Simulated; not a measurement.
**Run report: C10N, geometry relaxation (part 2 of 2)**

C10N (slab, 11 atoms in the cell); DFT PBE+D3(BJ), scalar-relativistic, plane waves, PAW, no spin polarisation; cutoff 420 eV, 12×12×1 k-mesh, Gaussian smearing of 0.1 eV. The structure derives from a Materials Project entry. The input holds or restrains some coordinates. It belongs to a series of runs on one base structure; here: N put at a bridge C-C site.

Geometry of the input (Å; fractional positions):
```
2.4655  0.0000  0.0000
-1.2328  2.1341  0.0000
0.0000  0.0000  32.5980
C  0.0833  0.1666  0.2608
C  0.4167  0.8334  0.2608
C  0.5833  0.1666  0.3650
C  0.9167  0.8334  0.3650
C  0.0833  0.1666  0.4693
C  0.4167  0.8334  0.4693
C  0.5833  0.1666  0.5736
C  0.9167  0.8334  0.5736
C  0.0833  0.1666  0.6779
C  0.4167  0.8334  0.6779
N  0.0833  0.6666  0.7178
```

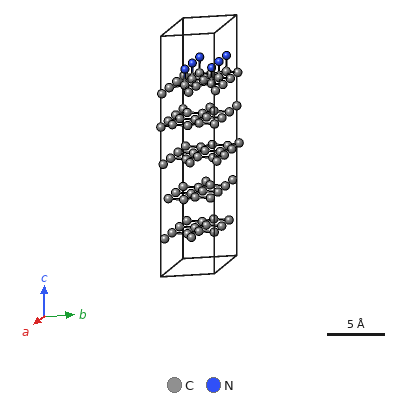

Figure 1. The geometry at step 11 of the log (ball-and-stick view of the 3 × 2 repeat of the cell, with the vacuum cut short, seen slightly off an axis).

```
WARN: The output density's exchange-correlation potential varies sharply where the density is thin. Do not read a vacuum level from v_tot or v_xc, or from such a field of the output density. On a cell that repeats whose density bears no net charge and no dipole along the vacuum's axis use v_es (v_loc + v_h of the components); under efield.dipole_correction with no amplitude use v_es + v_field, which holds any external_charges[].barrier, or the levels of the report's work_function block, which leave it out; under a non-zero efield.amplitude the vacuum is tilted and has no level; on a cell that repeats and bears such a dipole with no correction it is tilted too, and efield.dipole_correction with no amplitude gives each side of its ramp a level where efield: is served; in a cell that repeats whose density bears a net charge (total_charge, or a fill off its count) it is curved and has none; of a slab under crystal.periodic whose density bears no net charge use v_es, which has a level on each side, short of where the two are joined; of another it falls or rises all the way out and has none; of a slab beside external_charges read slab_vacuum_level instead, which it has where they leave it neutral. The grid or the basis barely resolves most such structure, and the values can differ between equally converged runs; as a rule a tighter scf.convergence.dr2_threshold does not remove it. Where the density itself ripples (under the LDA too) a higher basis.ecutwfc lessens it. The files hold the spikes' plane waves up to the density's cutoff. Files: v_tot_of_output_density and the like, and their columns of v_z.tsv (output.write_potential); v_xc_of_output_density and the like, and their columns of v_comp_z.tsv (output.write_potential_components). Measured: with its Gaussian average of σ = 0.25 Å subtracted twice, the exchange-correlation potential is over 0.1 eV at 36 of the grid points where the equally averaged density (valence and model cores) is under 1e-3 e/Å³, and 0.183 eV at the most among them, at an averaged density of 1.2e-6 e/Å³. The input density's (outcome.potential() and, of a run that writes arrays, v_tot and v_xc) is over 0.1 eV, so measured, at 12 points of its own thin density, 0.214 eV at the most. See output.write_potential in the manual, Limitations
SCF converged after 2 iterations
Free energy (F): -2889.901461 eV
Harris-Foulkes:  -2889.901461 eV  (|F-HF|=3.63e-9)
Internal energy: -2889.893848 eV  (E = F + TS)
E sigma→0 (E₀):  -2889.897655 eV
Entropy (-TS):   -0.007613 eV (-0.692 meV/atom)
Fermi energy:    1.514347 eV
Dipole field:    D = -0.078512 V/Å  (p = -0.074421 e·Å, saw-weighted, corrected)
Work function:   Φ+ = 6.8323 eV   Φ− = 4.2729 eV
Levels:          The Fermi level and band energies are counted from a zero that moves with the ramp; work functions are not
--- Per-component energies (eV) ---
  E_band       = -345.891442
  E_kinetic    = 1033.657925
  E_local      = -40481.361921  (includes V_loc(G=0)·N_el)
  E_nonlocal   = 320.756813
  E_hartree    = 19767.158067
  E_xc         = -538.668943
  E_vxc        = -668.817619  (∫ρ·V_xc dr)
  E_paw        = -1118.932987  (= ΣΔE_a)
  E_vpaw       = -85.114385  (= ΣTr[D̂ρ^β])
  E_aug_tail   = 0.000154  (compensation charges beyond the density's cutoff)
  E_efield     = 0.002921  (sawtooth field / dipole correction)
  E_vefield    = 0.680232  (∫n·V_field dr)
  E_ewald      = 18129.062998
  E_disp       = -1.568874  (pairwise vdW)
  E_smearing   = -0.007613  (= −TS)
  E_closure    = -0.000000  (closes the sum)
  Σ components = -2889.901461   (vs F -2889.901461, Δ=0.00e0)
--- Forces (eV/Å), atoms counted from 1 ---
  atom   1  C      0.00093680     0.00730253    -0.00070286
  atom   2  C     -0.00093591    -0.00477564     0.00324507
  atom   3  C      0.00028410     0.01061418    -0.01362710
  atom   4  C     -0.00079719    -0.00857733     0.01360158
  atom   5  C     -0.00011461    -0.00267483    -0.00140059
  atom   6  C      0.00006149     0.00106171    -0.00044818
  atom   7  C      0.00017030    -0.00004466    -0.00694843
  atom   8  C      0.00039525     0.00032131     0.00599856
  atom   9  C      0.00241490    -0.00231581     0.01721986
  atom  10  C      0.00222911    -0.00252217    -0.01152681
  atom  11  N     -0.00464436     0.00161064    -0.00543394
  max |Σ_I F_I| component: 2.28e-5 eV/Å
--- Band table (eV; the first three rows and the last of 74) ---
  k-point 0: bands = ["-20.5427", "-18.2786", "-18.0958", "-18.0067", "-17.9007", "-14.2028", "-6.9870", "-6.6217", "-6.1236", "-5.6854", "-5.2964", "-2.2626", "-2.2433", "-1.7611", "-1.7547", "-1.5358", "-1.5266", "-1.5225", "-1.5124", "-1.4986", "-1.4940", "0.7796", "3.1898", "3.1938", "5.0830", "6.2395", "6.6418", "7.6861", "7.9966", "8.5760", "8.9568", "8.9623", "9.3490", "9.6170"]
  k-point 1: bands = ["-20.3788", "-18.1140", "-17.9308", "-17.8428", "-17.7377", "-14.0692", "-6.7918", "-6.4293", "-5.9421", "-5.5131", "-5.1110", "-3.0390", "-2.5957", "-2.4071", "-2.1803", "-2.1654", "-2.1435", "-2.1009", "-1.8761", "-1.8624", "-1.8374", "0.8702", "2.8590", "3.1252", "5.3042", "6.4469", "6.8590", "7.8862", "8.2036", "8.7578", "9.0093", "9.5420", "9.5553", "9.7021"]
  k-point 2: bands = ["-19.8916", "-17.6219", "-17.4377", "-17.3526", "-17.2501", "-13.6843", "-6.2159", "-5.8612", "-5.4148", "-5.0290", "-4.8289", "-4.5496", "-4.0480", "-3.8259", "-3.8078", "-3.7759", "-3.3747", "-2.8966", "-2.6729", "-2.6582", "-2.6313", "0.6592", "2.2333", "2.9131", "5.9668", "7.0594", "7.5079", "8.4138", "8.7317", "8.9265", "9.4229", "9.6212", "9.8135", "9.8465"]
  k-point 73: bands = ["-16.1505", "-13.1403", "-12.9776", "-12.7905", "-12.7627", "-12.7394", "-11.9773", "-11.7475", "-11.7239", "-11.7016", "-10.3883", "-5.5741", "-5.1455", "-4.9222", "-4.9032", "-4.8819", "-3.6604", "-2.8083", "-1.3040", "-0.9547", "-0.8688", "-0.7185", "1.4172", "2.0094", "2.9259", "3.1684", "3.2430", "3.4582", "7.2138", "8.6365", "8.8422", "8.9161", "9.0165", "10.3180"]
--- Relaxed structure (20 steps of the walk, 19 accepted, 0 SCFs on fresh bases) ---
  F+E_penalty+E_count = -2889.90146135 eV   max|allowed force component| = 1.722e-2 eV/Å
  atoms:
    - { symbol: C, position: [0.08331017959999999, 0.16662035919999998, 0.2607524494] }
    - { symbol: C, position: [0.41668982039999997, 0.8333796407999999, 0.2607524494] }
    - { symbol: C, position: [0.5833101796, 0.16662035919999998, 0.3650391026] }
    - { symbol: C, position: [0.9166898204, 0.8333796407999999, 0.3650391026] }
    - { symbol: C, position: [-0.06535539668824361, -0.11321664175595389, 0.4683707768083291] }
    - { symbol: C, position: [0.26799211329906625, 0.5535484681605339, 0.46838108108710313] }
    - { symbol: C, position: [0.609153603641613, 0.27209331441467854, 0.5717020125535975] }
    - { symbol: C, position: [0.9425035887252666, 0.9388368731638979, 0.5718287061407962] }
    - { symbol: C, position: [-0.019666641077622435, 0.032297399258205364, 0.6646474929944495] }
    - { symbol: C, position: [0.3138209610576483, 0.6992442659909152, 0.6745969165004714] }
    - { symbol: N, position: [0.3152269985255838, 0.7003814988302625, 0.7191807997104921] }
```

**Trajectory as extended XYZ (Å, eV, eV/Å), 9 of the 20 frames kept, from step=1 to step=20**
```
11
Lattice="2.4655 0.0000 0.0000 -1.2328 2.1341 0.0000 0.0000 0.0000 32.5980" Properties=species:S:1:pos:R:3:forces:R:3 step=1 energy=-2888.70130
C     0.0000    0.3556    8.5000    0.0006   0.0160   0.0003
C     0.0000    1.7786    8.5000   -0.0006  -0.0161   0.0002
C     1.2328    0.3556   11.8995    0.0004   0.0017  -0.0018
C     1.2328    1.7786   11.8995   -0.0004  -0.0017  -0.0019
C     0.0000    0.3556   15.2990    0.0023   0.0235   0.0048
C     0.0000    1.7786   15.2990   -0.0024  -0.0236   0.0044
C     1.2328    0.3556   18.6985    0.0052   0.0518   0.0049
C     1.2328    1.7786   18.6985   -0.0111  -0.0463   0.0087
C     0.0000    0.3556   22.0980   -1.3493  -0.7810  -2.0897
C     0.0000    1.7786   22.0980   -0.3535  -0.2015  -1.4710
N    -0.6164    1.4227   23.3980    1.7085   0.9769   3.5397
11
Lattice="2.4655 0.0000 0.0000 -1.2328 2.1341 0.0000 0.0000 0.0000 32.5980" Properties=species:S:1:pos:R:3:forces:R:3 step=3 energy=-2889.55719
C     0.0000    0.3556    8.5000    0.0000   0.0191   0.0009
C     0.0000    1.7786    8.5000    0.0000  -0.0191   0.0010
C     1.2328    0.3556   11.8995   -0.0001   0.0004   0.0057
C     1.2328    1.7786   11.8995   -0.0001  -0.0004   0.0060
C    -0.0052    0.3498   15.3323   -0.0018   0.0302  -0.0051
C    -0.0052    1.7722   15.3321   -0.0002  -0.0317  -0.0022
C     1.1904    0.4224   18.7371   -0.0004   0.0042   0.0173
C     1.1903    1.8448   18.7389   -0.0024   0.0035  -0.0236
C    -0.0655    0.2608   21.9410   -0.0667   0.0063  -1.2911
C    -0.0643    1.6844   22.0559   -0.4577  -0.2562   0.0208
N    -0.3917    1.4885   23.4647    0.5293   0.2436   1.2710
11
Lattice="2.4655 0.0000 0.0000 -1.2328 2.1341 0.0000 0.0000 0.0000 32.5980" Properties=species:S:1:pos:R:3:forces:R:3 step=6 energy=-2889.88055
C     0.0000    0.3556    8.5000   -0.0005   0.0179   0.0006
C     0.0000    1.7786    8.5000    0.0005  -0.0177   0.0008
C     1.2328    0.3556   11.8995   -0.0008   0.0004  -0.0001
C     1.2328    1.7786   11.8995   -0.0001   0.0000   0.0011
C    -0.0208    0.3357   15.2964   -0.0011  -0.0040   0.0023
C    -0.0207    1.7578   15.2963    0.0006   0.0020   0.0058
C     1.1818    0.4759   18.7151    0.0011   0.0042   0.0146
C     1.1817    1.8982   18.7187    0.0013   0.0058  -0.0219
C    -0.1392    0.2038   21.8148   -0.0510  -0.0705  -0.2680
C    -0.1404    1.6237   22.1092   -0.0695  -0.0641   0.1712
N    -0.1836    1.5222   23.5631    0.1195   0.1261   0.0936
11
Lattice="2.4655 0.0000 0.0000 -1.2328 2.1341 0.0000 0.0000 0.0000 32.5980" Properties=species:S:1:pos:R:3:forces:R:3 step=8 energy=-2889.89692
C     0.0000    0.3556    8.5000   -0.0004   0.0143   0.0004
C     0.0000    1.7786    8.5000    0.0004  -0.0140   0.0009
C     1.2328    0.3556   11.8995   -0.0007   0.0013   0.0014
C     1.2328    1.7786   11.8995   -0.0002  -0.0005   0.0045
C    -0.0240    0.3027   15.3105    0.0014  -0.0044  -0.0017
C    -0.0239    1.7249   15.3105   -0.0009  -0.0002  -0.0024
C     1.1949    0.5795   18.7008    0.0016   0.0056   0.0031
C     1.1948    2.0021   18.7048   -0.0016   0.0029   0.0011
C    -0.1534    0.1152   21.7621   -0.0016  -0.0101  -0.0043
C    -0.1536    1.5384   22.0857    0.0029  -0.0001  -0.0238
N    -0.1544    1.5389   23.5379   -0.0008   0.0051   0.0208
11
Lattice="2.4655 0.0000 0.0000 -1.2328 2.1341 0.0000 0.0000 0.0000 32.5980" Properties=species:S:1:pos:R:3:forces:R:3 step=11 energy=-2889.89827
C     0.0000    0.3556    8.5000    0.0003   0.0083   0.0000
C     0.0000    1.7786    8.5000   -0.0003  -0.0074   0.0013
C     1.2328    0.3556   11.8995   -0.0001   0.0044  -0.0015
C     1.2328    1.7786   11.8995   -0.0005  -0.0024   0.0064
C    -0.0172    0.2232   15.3039   -0.0010  -0.0053  -0.0032
C    -0.0172    1.6456   15.3037    0.0011  -0.0016  -0.0019
C     1.1962    0.7142   18.6782   -0.0037  -0.0052   0.0107
C     1.1960    2.1368   18.6835    0.0035   0.0093  -0.0119
C    -0.1462    0.0575   21.7146    0.0031   0.0299   0.0119
C    -0.1465    1.4814   22.0365   -0.0137   0.0048   0.0402
N    -0.1539    1.4999   23.4929    0.0114  -0.0348  -0.0525
11
Lattice="2.4655 0.0000 0.0000 -1.2328 2.1341 0.0000 0.0000 0.0000 32.5980" Properties=species:S:1:pos:R:3:forces:R:3 step=13 energy=-2889.89955
C     0.0000    0.3556    8.5000    0.0013   0.0022  -0.0007
C     0.0000    1.7786    8.5000   -0.0013  -0.0005   0.0018
C     1.2328    0.3556   11.8995    0.0008   0.0104  -0.0098
C     1.2328    1.7786   11.8995   -0.0011  -0.0066   0.0074
C    -0.0087    0.0622   15.2748    0.0014  -0.0073  -0.0018
C    -0.0088    1.4851   15.2749   -0.0016   0.0043  -0.0031
C     1.1875    0.8597   18.6236    0.0004   0.0001  -0.0016
C     1.1875    2.2827   18.6274   -0.0010  -0.0043   0.0142
C    -0.1309    0.0273   21.6757   -0.0106  -0.0201  -0.0069
C    -0.1314    1.4495   21.9957   -0.0010   0.0127   0.0590
N    -0.1393    1.4439   23.4533    0.0126   0.0089  -0.0577
11
Lattice="2.4655 0.0000 0.0000 -1.2328 2.1341 0.0000 0.0000 0.0000 32.5980" Properties=species:S:1:pos:R:3:forces:R:3 step=15 energy=-2889.90009
C     0.0000    0.3556    8.5000    0.0012   0.0029  -0.0008
C     0.0000    1.7786    8.5000   -0.0012  -0.0010   0.0021
C     1.2328    0.3556   11.8995    0.0007   0.0099  -0.0098
C     1.2328    1.7786   11.8995   -0.0011  -0.0060   0.0092
C    -0.0114    0.0366   15.2766    0.0002  -0.0020  -0.0003
C    -0.0115    1.4595   15.2767   -0.0004  -0.0020   0.0017
C     1.1828    0.8119   18.6474   -0.0001  -0.0015   0.0032
C     1.1828    2.2348   18.6526   -0.0001  -0.0012  -0.0071
C    -0.1270    0.0370   21.6757   -0.0011  -0.0034  -0.0042
C    -0.1272    1.4597   21.9985    0.0011   0.0015  -0.0029
N    -0.1290    1.4578   23.4518    0.0007   0.0029   0.0089
11
Lattice="2.4655 0.0000 0.0000 -1.2328 2.1341 0.0000 0.0000 0.0000 32.5980" Properties=species:S:1:pos:R:3:forces:R:3 step=18 energy=-2889.90117
C     0.0000    0.3556    8.5000    0.0008   0.0076  -0.0006
C     0.0000    1.7786    8.5000   -0.0008  -0.0051   0.0033
C     1.2328    0.3556   11.8995    0.0002   0.0106  -0.0140
C     1.2328    1.7786   11.8995   -0.0007  -0.0095   0.0134
C    -0.0227   -0.2901   15.2652   -0.0008   0.0052  -0.0015
C    -0.0228    1.1330   15.2657    0.0009  -0.0032  -0.0029
C     1.1621    0.6016   18.6272    0.0004  -0.0024   0.0197
C     1.1620    2.0246   18.6328   -0.0002  -0.0003  -0.0140
C    -0.0862    0.0778   21.6650    0.0098  -0.0005   0.0359
C    -0.0860    1.5012   21.9925    0.0096  -0.0076  -0.0666
N    -0.0765    1.5018   23.4430   -0.0193   0.0053   0.0274
11
Lattice="2.4655 0.0000 0.0000 -1.2328 2.1341 0.0000 0.0000 0.0000 32.5980" Properties=species:S:1:pos:R:3:forces:R:3 step=20 energy=-2889.90146
C     0.0000    0.3556    8.5000    0.0009   0.0073  -0.0007
C     0.0000    1.7786    8.5000   -0.0009  -0.0048   0.0032
C     1.2328    0.3556   11.8995    0.0003   0.0106  -0.0136
C     1.2328    1.7786   11.8995   -0.0008  -0.0086   0.0136
C    -0.0216   -0.2416   15.2679   -0.0001  -0.0027  -0.0014
C    -0.0217    1.1814   15.2683    0.0001   0.0011  -0.0004
C     1.1665    0.5807   18.6363    0.0002   0.0000  -0.0069
C     1.1664    2.0036   18.6405    0.0004   0.0003   0.0060
C    -0.0883    0.0689   21.6662    0.0024  -0.0023   0.0172
C    -0.0883    1.4923   21.9905    0.0022  -0.0025  -0.0115
N    -0.0862    1.4947   23.4438   -0.0046   0.0016  -0.0054
```

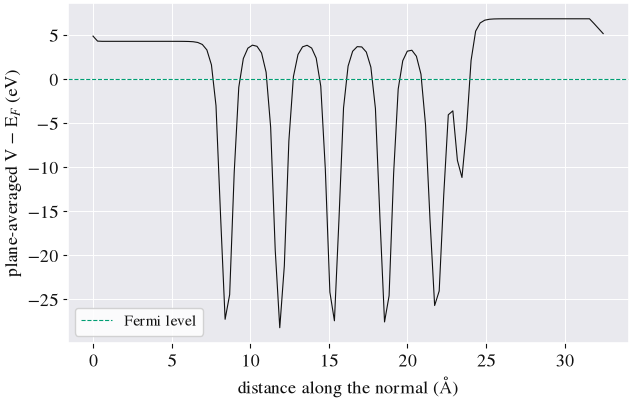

Figure 2. Plane average of the electrostatic potential energy of an electron across the cell, from the Fermi level. The vacuum level lies 6.83 eV above the Fermi level on the upper side and 4.27 eV on the lower.

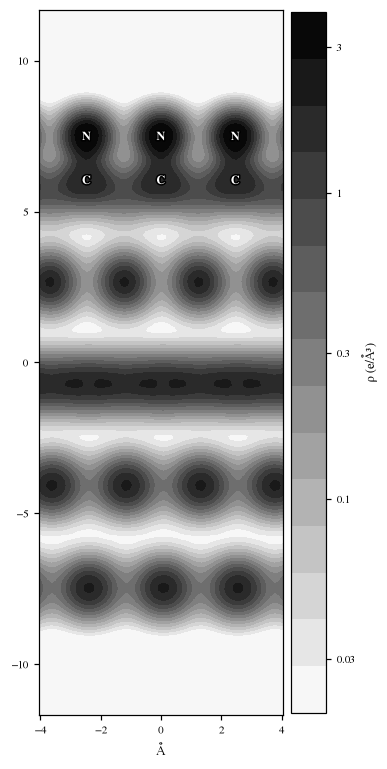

Figure 3. Valence charge density (pseudo) on the (010) plane of the calculation cell, a cut from vacuum to vacuum. Atoms in the plane: C and N. C–N (1.45 Å): ρ at the midpoint is about 1.9 e/Å³. The density dies away to nearly zero in the vacuum. The plotted fields are those of the smooth pseudo-waves, so they aren't physical inside the PAW spheres.

**Summary**

```tsv
quantity	value
outcome	converged under the restraints of the input
electrons treated	45
free energy	−2889.9015 eV
work function, top face	6.83 eV
work function, bottom face	4.27 eV
Fermi energy	1.514 eV
gap on the k-point mesh	none (metallic)
final volume	171.52 Å³
work function (upper face)	6.83 eV
largest force (length of the vector) at the end, held atoms and coordinates included	0.018 eV/Å
hardware	1 thread of Intel Xeon (Sapphire Rapids), 32 GiB of memory available, shared host
wall time	12 min
peak memory	0.73 GiB
```

**Remarks**

The electronic state found may not be the lowest one. Notes on the run: the exchange-correlation potential is rough where the density is thin. The cell holds an odd number of electrons but the run has no spin polarisation.
